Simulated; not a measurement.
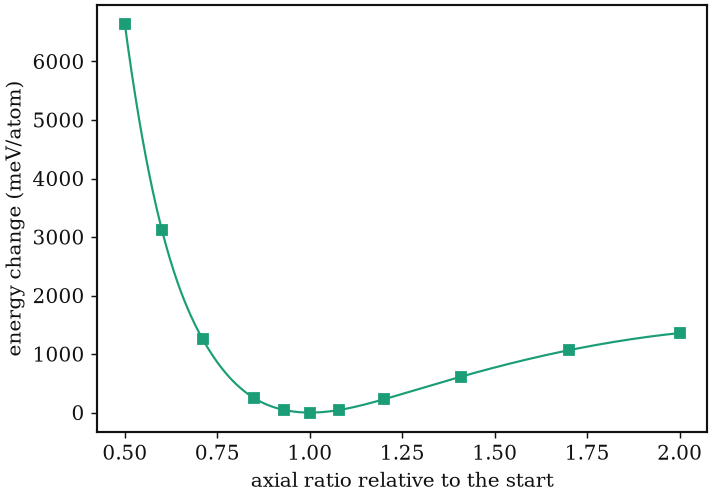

The plot gives the computed energy change against relative axial ratio.

Method: deformation of a crystal at fixed volume, lengths along the axis scaled against those across it, fractional coordinates fixed, by plane-wave density functional theory with PAW datasets, free energies less that of the undisturbed cell, pressure positive in compression; scalar-relativistic. Level: PBE, no spin polarisation.

Question: For which of these solids was it computed?
A. Ge, Fd-3m (No. 227), 22.6 Å³/atom, path trigonal
B. BN, F-43m (No. 216), 6.0 Å³/atom, path tetragonal
C. Ta, Im-3m (No. 229), 18.0 Å³/atom, path trigonal

Answer: A, Ge: energy change from 0 meV/atom to 6633 meV/atom. The others give: Ta, energy change from 0 meV/atom to 9428 meV/atom; BN, energy change from 0 meV/atom to 1675 meV/atom.

For BN, limits of the calculation: gap closes along the scan on a mesh chosen for the insulator; reference crystal is not relaxed.

For Ge, limits of the calculation: atoms far too close at some points of the scan; reference crystal is not relaxed.

For Ta, limits of the calculation: atoms far too close at some points of the scan; reference crystal is not relaxed.

Run times: 35 of the runs behind this (PBE single point) took 1.1 to 20 s of wall time each (median 7.1 s), on one thread of various AMD EPYC and Intel Xeon processors. Launch command: `dft run input.yaml --threads 1 --pin off --max-ram 2560MiB --backend cpu --events-out ev --progress --plain --runs-dir out`. The hosts were shared, so the times are rough. The program was a development build.
